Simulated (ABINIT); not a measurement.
Sb: phonon bands calculation (part 1 of 3)

System: Sb (1 atom in the cell).
Method: Kohn-Sham DFT of a periodic cell, LDA, HGH LDA, no spin polarisation (ABINIT 10.8.3).

The structure derives from a Materials Project entry.

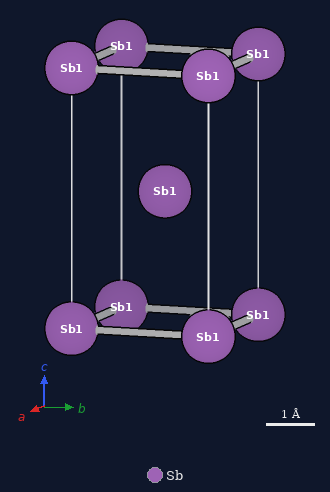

**Figure 1.** The structure as given in the input (ball-and-stick view of the cell 2 times as large as that of the calculation, set on its symmetry axes, seen slightly off an axis; atoms are numbered from 1 in the order of the input). Near neighbours in the crystal (not all of them lie inside the picture): Sb has 4 Sb at 3.08 Å.

**Key numbers**

- outcome: converged
- space group (tolerance 0.01 Å): I4/mmm (139)
- electrons treated: 5
- free energy: −152.4476 eV
- Fermi energy of the self-consistent step: 3.162 eV
- gap on the k-point mesh: none (metallic)
- pressure: −0.26 GPa
- largest force (length of the vector): under 0.001 eV/Å
- hardware: 1 thread of Arm Neoverse V1, 24 GiB of memory available, shared host
- wall time: 6.5 min
- peak memory: 0.24 GiB

Further notes kept with the run: chneut/=0 not allowed with q/=0 => chneut reset to 0 locally; asr/=0 not allowed with q/=0 => asr reset to 0 locally. Points of doubt noted for this run: k mesh coarse for metal response.

**Input file**
```
# Datasets
ndtset 5

# Pseudopotentials
pp_dirpath "./"
pseudos "Sb.hgh"

# Structure
acell 3*1.0
rprim
    -2.9071303871     2.9071303871     5.2700249416
     2.9071303871    -2.9071303871     5.2700249416
     2.9071303871     2.9071303871    -5.2700249416
ntypat 1
znucl 51
natom 1
typat 1
chkprim 0
chksymtnons 0
tolsym 1.0e-6
xred
            0.0            0.0            0.0

# Plane-wave basis
ecut 16.0
ecutsm 0.5

# k points
ngkpt 8 8 8
nshiftk 1
shiftk 0.0 0.0 0.0

# Exchange and correlation
ixc 7

# Bands and occupations
nband 11
occopt 3
tsmear 0.00183747

# SCF cycle
nstep 80

# Output
prteig 0
prtebands 0
prtwf 0
prtden 0
prtpot 0

# Dataset 1: ground state
kptopt1 1
tolvrs1 1.0e-15
prtwf1 1
tolwfr1 1.0e-14
nbdbuf1 4
nline1 6

# Dataset 2: response at q = 0 to atomic displacements
rfphon2 1
rfatpol2 1 1
rfdir2 1 1 1
getwfk2 1
kptopt2 2
nqpt2 1
qpt2 0.0 0.0 0.0
tolvrs2 1.0e-10

# Dataset 3: atomic displacements at q = 0.5 0.0 0.0
rfphon3 1
rfatpol3 1 1
rfdir3 1 1 1
getwfk3 1
kptopt3 3
nqpt3 1
qpt3 1/2 0.0 0.0
tolvrs3 1.0e-10

# Dataset 4: atomic displacements at q = 0.5 0.5 0.0
rfphon4 1
rfatpol4 1 1
rfdir4 1 1 1
getwfk4 1
kptopt4 3
nqpt4 1
qpt4 1/2 1/2 0.0
tolvrs4 1.0e-10

# Dataset 5: atomic displacements at q = 0.5 0.5 0.5
rfphon5 1
rfatpol5 1 1
rfdir5 1 1 1
getwfk5 1
kptopt5 3
nqpt5 1
qpt5 1/2 1/2 1/2
tolvrs5 1.0e-10
```

**File mrgddb.in**
```
merged_DDB
Sb
5
runo_DS1_DDB
runo_DS2_DDB
runo_DS3_DDB
runo_DS4_DDB
runo_DS5_DDB
```

**File anaddb.abi**
```
ddb_filepath "merged_DDB"
output_file "anaddb.abo"
outdata_prefix "ana"
asr 1
chneut 0
dipdip 0
dieflag 0
enunit 0
ifcflag 1
brav 1
ngqpt 2 2 2
nqshft 1
q1shft 0.0 0.0 0.0
nqpath 11
ndivsm 6
qpath
     0.0000000000     0.0000000000     0.0000000000
     0.5000000000    -0.5000000000     0.0000000000
     0.5000000000    -0.5000000000     0.1521506053
     0.3260753026    -0.3260753026     0.3260753026
     0.0000000000     0.0000000000     0.0000000000
     0.5000000000     0.5000000000    -0.5000000000
     0.6739246974     0.3260753026    -0.3260753026
     0.5000000000     0.0000000000     0.0000000000
     0.7500000000    -0.2500000000    -0.2500000000
     0.8478493947     0.1521506053    -0.5000000000
     0.5000000000     0.5000000000    -0.5000000000
prtdos 2
ng2qpt 20 20 20
dosdeltae 2.0e-5
```

Launch command:
```bash
abinit run.abi > log 2>&1
mrgddb < mrgddb.in > mrgddb.log 2>&1
anaddb anaddb.abi > anaddb.log 2>&1
```

**Output**
```
.Version 10.8.3 of ABINIT
 DATASET    1 : space group I4/m m m (#139); Bravais tI (body-center tetrag.)
================================================================================
 Values of the parameters that define the memory need for DATASET  1.
     intxc =       0    ionmov =       0      iscf =       7    lmnmax =       6
     lnmax =       6     mgfft =      27  mpssoang =       3    mqgrid =    3001
     natom =       1  nloc_mem =       1    nspden =       1   nspinor =       1
    nsppol =       1      nsym =      16    n1xccc =       0    ntypat =       1
    occopt =       3   xclevel =       1
       mpw =         562          nfft =       19683          nkpt =          59
================================================================================
================================================================================

 DATASET    2 : space group I4/m m m (#139); Bravais tI (body-center tetrag.)
================================================================================
 Values of the parameters that define the memory need for DATASET  2 (RF).
     intxc =       0      iscf =       7    lmnmax =       6     lnmax =       6
     mgfft =      27  mpssoang =       3    mqgrid =    3001     natom =       1
  nloc_mem =       1    nspden =       1   nspinor =       1    nsppol =       1
      nsym =      16    n1xccc =       0    ntypat =       1    occopt =       3
   xclevel =       1
      nfft =       19683          nkpt =         260
================================================================================
================================================================================

 DATASET    3 : space group I4/m m m (#139); Bravais tI (body-center tetrag.)
================================================================================
 Values of the parameters that define the memory need for DATASET  3 (RF).
     intxc =       0      iscf =       7    lmnmax =       6     lnmax =       6
     mgfft =      27  mpssoang =       3    mqgrid =    3001     natom =       1
  nloc_mem =       1    nspden =       1   nspinor =       1    nsppol =       1
      nsym =      16    n1xccc =       0    ntypat =       1    occopt =       3
   xclevel =       1
      nfft =       19683          nkpt =         512
================================================================================
================================================================================

 DATASET    4 : space group I4/m m m (#139); Bravais tI (body-center tetrag.)
================================================================================
 Values of the parameters that define the memory need for DATASET  4 (RF).
     intxc =       0      iscf =       7    lmnmax =       6     lnmax =       6
     mgfft =      27  mpssoang =       3    mqgrid =    3001     natom =       1
  nloc_mem =       1    nspden =       1   nspinor =       1    nsppol =       1
      nsym =      16    n1xccc =       0    ntypat =       1    occopt =       3
   xclevel =       1
      nfft =       19683          nkpt =         512
================================================================================
================================================================================

 DATASET    5 : space group I4/m m m (#139); Bravais tI (body-center tetrag.)
================================================================================
 Values of the parameters that define the memory need for DATASET  5 (RF).
     intxc =       0      iscf =       7    lmnmax =       6     lnmax =       6
     mgfft =      27  mpssoang =       3    mqgrid =    3001     natom =       1
  nloc_mem =       1    nspden =       1   nspinor =       1    nsppol =       1
      nsym =      16    n1xccc =       0    ntypat =       1    occopt =       3
   xclevel =       1
      nfft =       19683          nkpt =         512
================================================================================
================================================================================

--------------------------------------------------------------------------------
------------- Echo of variables that govern the present computation ------------
--------------------------------------------------------------------------------
 -outvars: echo values of preprocessed input variables --------
            acell      1.0000000000E+00  1.0000000000E+00  1.0000000000E+00 Bohr
              amu      1.21753000E+02
          chkprim           0
      chksymtnons           0
             ecut      1.60000000E+01 Hartree
           ecutsm      5.00000000E-01 Hartree
           getwfk1          0
           getwfk2          1
           getwfk3          1
           getwfk4          1
           getwfk5          1
                       outvar_i_n : Printing only first  50 k-points.
              ixc           7
           jdtset        1    2    3    4    5
                       outvar_i_n : Printing only first  50 k-points.
           kptopt1          1
           kptopt2          2
           kptopt3          3
           kptopt4          3
           kptopt5          3
         kptrlatt        8    0    0      0    8    0      0    0    8
          kptrlen      4.65140862E+01
            natom           1
            nband1         11
            nband2         11
            nband3         11
            nband4         11
            nband5         11
           nbdbuf1          4
           nbdbuf2          2
           nbdbuf3          2
           nbdbuf4          2
           nbdbuf5          2
           ndtset           5
            ngfft          27      27      27
             nkpt1         59
             nkpt2        260
             nkpt3        512
             nkpt4        512
             nkpt5        512
            nline1          6
            nline2          4
            nline3          4
            nline4          4
            nline5          4
             nqpt1          0
             nqpt2          1
             nqpt3          1
             nqpt4          1
             nqpt5          1
            nstep          80
             nsym          16
           ntypat           1
                       prtocc : prtvol=0, do not print more k-points.
                       prtocc : prtvol=0, do not print more k-points.
                       prtocc : prtvol=0, do not print more k-points.
                       prtocc : prtvol=0, do not print more k-points.
                       prtocc : prtvol=0, do not print more k-points.
           occopt           3
        optdriver1          0
        optdriver2          1
        optdriver3          1
        optdriver4          1
        optdriver5          1
           prtden           0
        prtebands           0
           prteig           0
            prtwf1          1
            prtwf2          0
            prtwf3          0
            prtwf4          0
            prtwf5          0
              qpt1     0.00000000E+00  0.00000000E+00  0.00000000E+00
              qpt2     0.00000000E+00  0.00000000E+00  0.00000000E+00
              qpt3     5.00000000E-01  0.00000000E+00  0.00000000E+00
              qpt4     5.00000000E-01  5.00000000E-01  0.00000000E+00
              qpt5     5.00000000E-01  5.00000000E-01  5.00000000E-01
           rfphon1          0
           rfphon2          1
           rfphon3          1
           rfphon4          1
           rfphon5          1
            rprim     -2.9071303871E+00  2.9071303871E+00  5.2700249416E+00
                       2.9071303871E+00 -2.9071303871E+00  5.2700249416E+00
                       2.9071303871E+00  2.9071303871E+00 -5.2700249416E+00
          spgroup         139
           tolsym      1.00000000E-06
           tolvrs1     1.00000000E-15
           tolvrs2     1.00000000E-10
           tolvrs3     1.00000000E-10
           tolvrs4     1.00000000E-10
           tolvrs5     1.00000000E-10
           tolwfr1     1.00000000E-14
           tolwfr2     0.00000000E+00
           tolwfr3     0.00000000E+00
           tolwfr4     0.00000000E+00
           tolwfr5     0.00000000E+00
           tsmear      1.83747000E-03 Hartree
            typat      1
                       outvars : Printing only first  50 k-points.
            znucl       51.00000

================================================================================

 chkinp: Checking input parameters for consistency, jdtset=   1.

 chkinp: Checking input parameters for consistency, jdtset=   2.

 chkinp: Checking input parameters for consistency, jdtset=   3.

 chkinp: Checking input parameters for consistency, jdtset=   4.

 chkinp: Checking input parameters for consistency, jdtset=   5.

================================================================================
== DATASET  1 ==================================================================

--- !DatasetInfo
iteration_state: {dtset: 1, }
dimensions: {natom: 1, nkpt: 59, mband: 11, nsppol: 1, nspinor: 1, nspden: 1, mpw: 562, }
cutoff_energies: {ecut:  16.0, pawecutdg:  -1.0, }
electrons: {nelect:   5.00000000E+00, charge:   0.00000000E+00, occopt:   3.00000000E+00, tsmear:   1.83747000E-03, }
meta: {optdriver: 0, ionmov: 0, optcell: 0, iscf: 7, paral_kgb: 0, }
...

 Exchange-correlation functional for the present dataset will be:
  LDA: Perdew-Wang 92 LSD fit to Ceperley-Alder data - ixc=7
  J.P.Perdew and Y.Wang, PRB 45, 13244 (1992)

 Real(R)+Recip(G) space primitive vectors, cartesian coordinates (Bohr,Bohr^-1):
 R(1)= -2.9071304  2.9071304  5.2700249  G(1)=  0.0000000  0.1719909  0.0948762
 R(2)=  2.9071304 -2.9071304  5.2700249  G(2)=  0.1719909  0.0000000  0.0948762
 R(3)=  2.9071304  2.9071304 -5.2700249  G(3)=  0.1719909  0.1719909  0.0000000
 Unit cell volume ucvol=  1.7815650E+02 bohr^3
 Angles (23,13,12)=  1.28437286E+02  1.28437286E+02  7.59177050E+01 degrees

 getcut: wavevector=  0.0000  0.0000  0.0000  ngfft=  27  27  27
         ecut(hartree)=     16.000   => boxcut(ratio)=   2.16047

--- Pseudopotential description ------------------------------------------------
- pspini: atom type   1  psp file is ./Sb.hgh
  51.00000   5.00000     10605                znucl, zion, pspdat
    3    1    2    0      2001   0.00000      pspcod,pspxc,lmax,lloc,mmax,r2well

 pspatm : COMMENT -
  the projectors are not normalized,
  so that the KB energies are not consistent with
  definition in PRB44, 8503 (1991).
  However, this does not influence the results obtained hereafter.

   1.62720055E+02                                ecore*ucvol(ha*bohr**3)
--------------------------------------------------------------------------------

================================================================================

--- !BeginCycle
iteration_state: {dtset: 1, }
solver: {iscf: 7, nstep: 80, nline: 6, wfoptalg: 0, }
tolerances: {tolwfr: 1.00E-14, tolvrs: 1.00E-15, }
...
```
